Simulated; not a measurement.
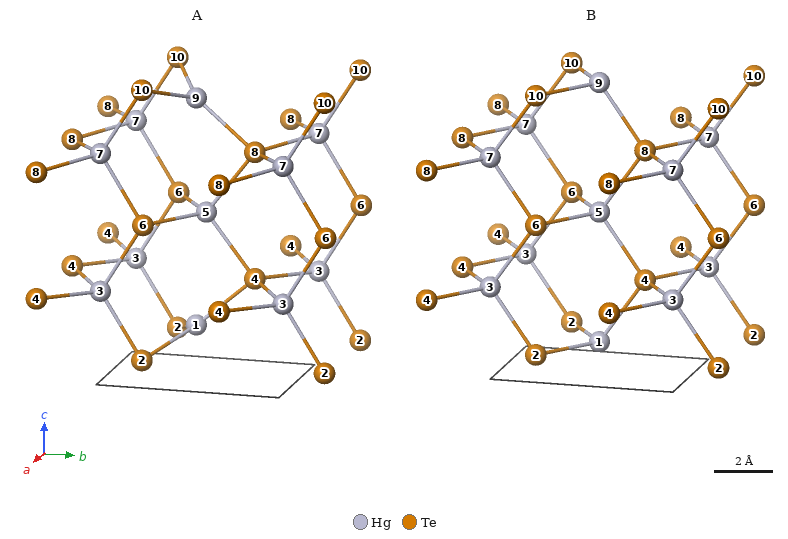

Two geometries of a slab of composition HgTe (cut from the F-43m phase), drawn at one scale. One is the start of a relaxation, the other its converged end. Style: ball-and-stick. Shown: the cell of the calculation, outlined in the plane, without the vacuum, slightly off an axis.

All numbers below come from DFT PBE, scalar-relativistic, plane waves, PAW. (plane-wave cutoff 420 eV; k-point mesh 8 × 5 × 1; occupations gaussian; smearing width 0.1 eV; no spin polarisation; dipole correction; atoms relaxed in a fixed cell; force threshold 0.02 eV/Å; at most 60 steps)

Question: Which geometry has the lower energy?

Answer: Structure A is the relaxed one. Case: (1 1 0) slab, atoms relaxed. The slab is the (1 1 0) face of HgTe. Over 5 geometry steps the energy falls by 0.904 eV per cell of the calculation. Largest force component: 0.79 eV/Å at the start, 0.016 eV/Å at the end. The largest moves relative to the structure's centre, 0.67 Å, are those of Hg1 and Hg9. Hg1 goes at 29° to the normal (+c side). Largest moves by element: Hg 0.67 Å, Te 0.20 Å. The cell doesn't change. Near-neighbour distances that change, for instance: Hg1–Te4 2.879 → 2.805 Å, Hg1–Te2 2.879 → 2.814 Å, Hg3–Te6 2.879 → 2.940 Å, Hg7–Te10 2.879 → 2.838 Å. Among the angles between lasting bonds that change: Hg7–Te10–Hg9 109.5° → 90.9°, Hg5–Te8–Hg9 109.5° → 93.0°, Te2–Hg1–Te4 109.5° → 122.8°. The run took 20 min on 1 thread of Intel(R) Xeon(R) Processor @ 2.50GHz (Skylake/Cascade Lake), on a shared host, peak memory 1.4 GiB.
